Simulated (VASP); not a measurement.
**GaP: 7 runs along one coordinate**

System: GaP (P6₃mc, 4 atoms in the cell).
Method: Kohn-Sham DFT of a periodic cell, PBEsol, VASP PAW PBE potentials, recommended, no spin polarisation (VASP 6.6.1).

The 7 runs differ only in the geometry, by an even scaling of the cell at fixed fractional positions. The structure derives from a Materials Project entry.

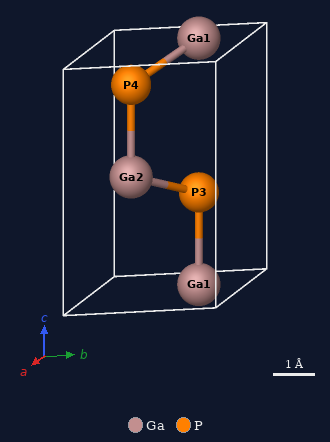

Figure 1. The structure of run 4 (ball-and-stick view of the cell of the calculation, seen slightly off an axis; atoms are numbered from 1 in the order of the input).

## INCAR of run 4
```
PREC = Accurate
ENCUT = 520
EDIFF = 1E-7
ISMEAR = -1
SIGMA = 0.05
LREAL = F
LASPH = T
NELM = 60
ALGO = Normal
ISIF = 2
LWAVE = F
LCHARG = T
GGA = PS
LELF = T
LVHAR = T
NBANDS = 26
```

## KPOINTS of run 4
```
regular mesh
0
Gamma
  8 8 4
```

## POSCAR of run 4
```
GaP
1.0
    3.8417188846      0.0000000000      0.0000000000
   -1.9208594423      3.3270261483      0.0000000000
    0.0000000000      0.0000000000      6.3329327300
Ga P
2 2
Direct
    0.3333333333      0.6666666667      0.0000544900
    0.6666666667      0.3333333333      0.5000544900
    0.3333333333      0.6666666667      0.3739455100
    0.6666666667      0.3333333333      0.8739455100
```

Command:
```bash
cat potpaw_PBE.64/Ga_d/POTCAR potpaw_PBE.64/P/POTCAR > POTCAR
mpirun -np 1 vasp_std > vasp.out
```

Lattice vectors (Å) and fractional positions of run 4:
```
   3.841719    0.000000    0.000000
  -1.920859    3.327026    0.000000
   0.000000    0.000000    6.332933
Ga  0.333333  0.666667  0.000054
Ga  0.666667  0.333333  0.500054
P   0.333333  0.666667  0.373946
P   0.666667  0.333333  0.873946
```

Run 3 has the same physical settings and fractional positions; its lattice vectors (Å) are:
```
   3.815935    0.000000    0.000000
  -1.907967    3.304696    0.000000
   0.000000    0.000000    6.290429
```

## Results, with one run withheld

```csv
run,volume per atom (Å³),"free energy per atom, from the lowest run given (meV)",pressure (GPa),gap on the mesh (eV)
1,19.022,16.14,5.15,1.31
2,19.427,5.78,2.99,1.35
3,19.831,?,?,?
4,20.236,0.00,−0.67,1.28
5,20.641,3.54,−2.21,1.23
6,21.046,10.79,−3.59,1.18
7,21.450,21.36,−4.82,1.13
```

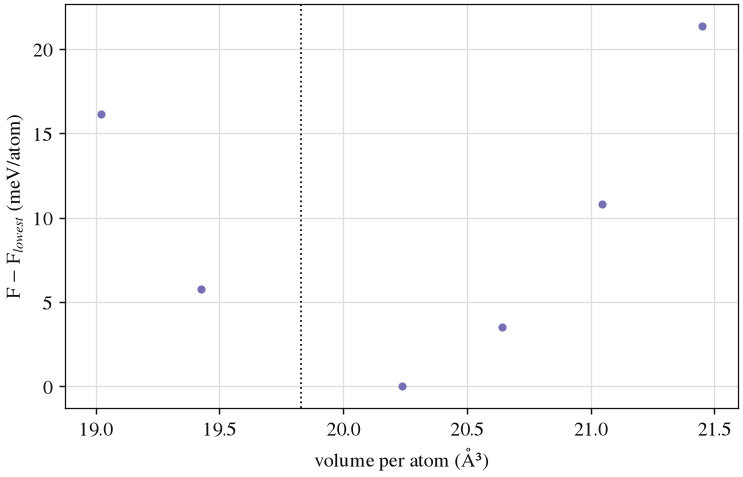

Figure 2. Free energy per atom of the runs given; the dotted line marks run 3.

What should run 3 give?

A cubic polynomial in V^(−2/3) (the Birch–Murnaghan form), fitted to the 6 runs given, misses them by at most 0.01 meV per atom. With x = V^(−2/3) − 0.13450 Å⁻², it reads F = 0.15277 − 1074.5 x + 6.4814e+05 x² + 9.8047e+05 x³ (meV per atom). At run 3 it gives 0.59 meV per atom, and the run itself gives 0.59. The slope of the fit gives a pressure −dF/dV of 1.12 GPa there, and the run prints 1.06 GPa. The two needn't agree exactly: the fit is approximate, and the printed stress carries an error of its own. The fit has its minimum at 20.087 Å³ per atom, where V d²F/dV² gives 84.5 GPa. Cell shape and fractional positions are held, so this is the stiffness under even scaling; the relaxed bulk modulus wasn't computed. The gap on the mesh lies between 1.13 eV (run 7) and 1.35 eV (run 2); run 3 has 1.33 eV. These are gaps of this functional on this mesh, which can miss the band edges; they aren't the measured gap.

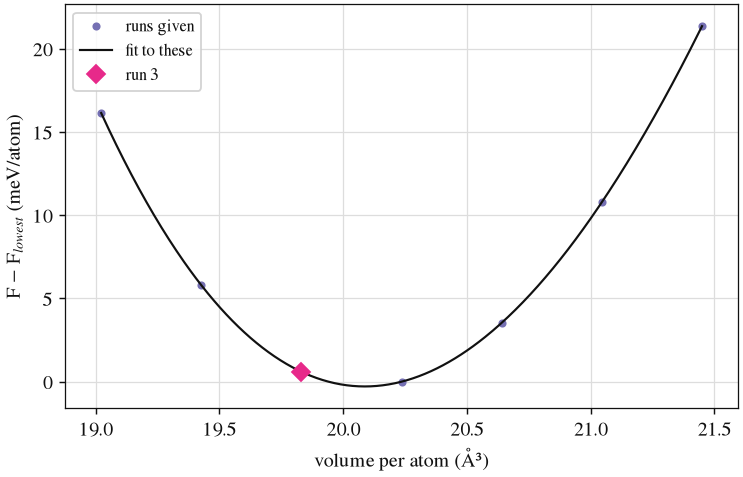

Figure 3. The fit and the withheld run.

## OSZICAR and lines of OUTCAR (run 3)
```
N       E                     dE             d eps       ncg     rms          rms(c)
DAV:   1     0.248267854819E+03    0.24827E+03   -0.17244E+04  1584   0.208E+03
DAV:   2     0.919858752220E+01   -0.23907E+03   -0.22926E+03  1728   0.454E+02
DAV:   3    -0.194360644113E+02   -0.28635E+02   -0.28318E+02  1922   0.125E+02
DAV:   4    -0.203742659162E+02   -0.93820E+00   -0.93521E+00  1818   0.232E+01
DAV:   5    -0.204000506450E+02   -0.25785E-01   -0.25764E-01  2174   0.353E+00    0.600E+00
DAV:   6    -0.198896463480E+02    0.51040E+00   -0.81971E-01  2276   0.145E+01    0.358E+00
DAV:   7    -0.198122528894E+02    0.77393E-01   -0.36410E-01  1890   0.356E+00    0.132E+00
DAV:   8    -0.198086723373E+02    0.35806E-02   -0.68587E-02  2018   0.334E+00    0.221E-01
DAV:   9    -0.198081236553E+02    0.54868E-03   -0.97216E-03  2008   0.179E+00    0.697E-02
DAV:  10    -0.198081393771E+02   -0.15722E-04   -0.13819E-03  2106   0.440E-01    0.339E-02
DAV:  11    -0.198082148594E+02   -0.75482E-04   -0.22491E-04  1942   0.105E-01    0.292E-02
DAV:  12    -0.198082076486E+02    0.72108E-05   -0.20269E-05  1842   0.535E-02    0.231E-02
DAV:  13    -0.198082063812E+02    0.12674E-05   -0.68088E-06  2058   0.108E-02    0.562E-03
DAV:  14    -0.198082059720E+02    0.40925E-06   -0.23321E-06  2318   0.223E-02    0.467E-03
DAV:  15    -0.198082060239E+02   -0.51857E-07   -0.28046E-07  1508   0.342E-03
   1 F= -.19808206E+02 E0= -.19808206E+02  d E =-.534692E-07
[... from OUTCAR:]
  free energy    TOTEN  =       -19.80820602 eV
  energy without entropy =      -19.80820597  energy(sigma->0) =      -19.80820600
 E-fermi :   5.5363     XC(G=0): -10.1083     alpha+bet :-11.0968
  free  energy   TOTEN  =       -19.8082060239 eV
  energy  without entropy=      -19.8082059704  energy(sigma->0) =      -19.80820600
```

Wall time of the runs with 4 atoms in the input: PBEsol single point, 34 s; PBEsol equation of state (6 runs), 33 to 41 s each. They ran on one MPI rank of Intel Xeon 6975P-C (Granite Rapids). This isn't a like-for-like benchmark. The hosts were shared with other jobs.
